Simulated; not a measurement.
Te₂Au

The calculation's input:

```
crystal:
  lattice:
    - [3.6676492311, -2.1089374605, -0.0096998602]
    - [3.6676492311, 2.1089374605, -0.0096998602]
    - [-0.0172908804, 0.0, 5.1907006332]
  atoms:
    - { symbol: Te, position: [0.6809193282, 0.6809193282, 0.7102372494] }
    - { symbol: Te, position: [0.3190806718, 0.3190806718, 0.2897627506] }
    - { symbol: Au, position: [0.0, 0.0, 0.0] }
basis:
  ecutwfc: 420
  ecutrho_ratio: 4
kpoints:
  mp_grid: { grid: [8, 8, 6] }
  band_path:
    path:
      - [[0.0, 0.0, 0.0], [-0.33266169, 0.33266169, 0.0]]
      - [[-0.66733831, -0.33266169, 0.0], [-0.5, -0.5, 0.0], [0.0, 0.0, 0.0], [-0.5, -0.5, 0.5], [-0.66803636, -0.33196364, 0.5]]
      - [[-0.33196364, 0.33196364, 0.5], [0.0, 0.0, 0.5], [0.0, 0.0, 0.0]]
      - [[-0.5, 0.0, 0.5], [0.0, 0.0, 0.0], [-0.5, 0.0, 0.0]]
    npoints: 10
hamiltonian:
  xc: pbe
scf:
  occupations: { method: gaussian, width: 0.05 }
output:
  forces: true
  stress: true
  eigenvalues: true
  populations: true
  eigenstates:
    nscf_kmesh: { grid: [12, 12, 8] }
    de_dk: true
    e_range: [-2.5, 2.5]
  write_density: true
  write_potential: true
  elf: true
  volumetric_format: npy
magnetization:
  noncollinear: true
  spin_orbit: true
```

Launched as:

```sh
dft run input.yaml --threads 4 --pin off --max-ram 9216MiB --backend cpu --events-out ev --progress --plain --runs-dir out
```

Below, planes, directions and counts refer to the conventional cell (a = 7.34 Å, b = 4.22 Å, c = 5.19 Å, α = 90.00°, β = 90.34°, γ = 90.00°).

Space group C2/m; started from the Te2Au prototype.

The calculation used an electronic-structure code, DFT PBE, spin-orbit coupling, plane waves, PAW.

Q: What will maps of the valence pseudo-density and electron localisation function show?

A: Te–Au (2.77 Å): ρ is about 0.41 e/Å³ halfway; the ELF is about 0.45 at the midpoint and 0.30 at its lowest between the atoms (no shared electron pair shows on this line).

Q: Metal or insulator at this level of theory?

A: It has no gap at the Fermi level at this level of theory.

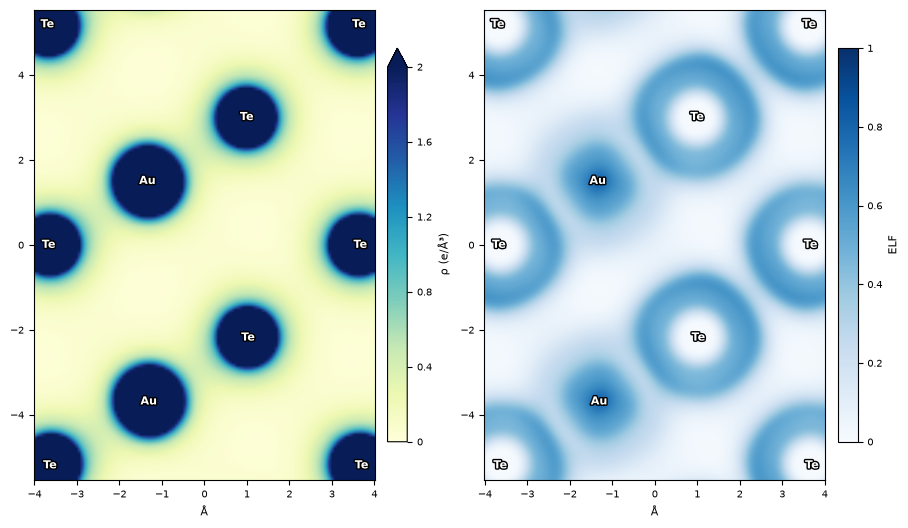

Computed valence pseudo-density and electron localisation function on the (010) plane of the conventional cell, in this order. 

Cost: a run of the PBE single point with spin-orbit coupling behind this (3 atoms in its input) took 2.4 min on 4 threads of Arm Neoverse V2, with a peak memory of 2 GiB. The host was shared with other jobs. The program was a development build.
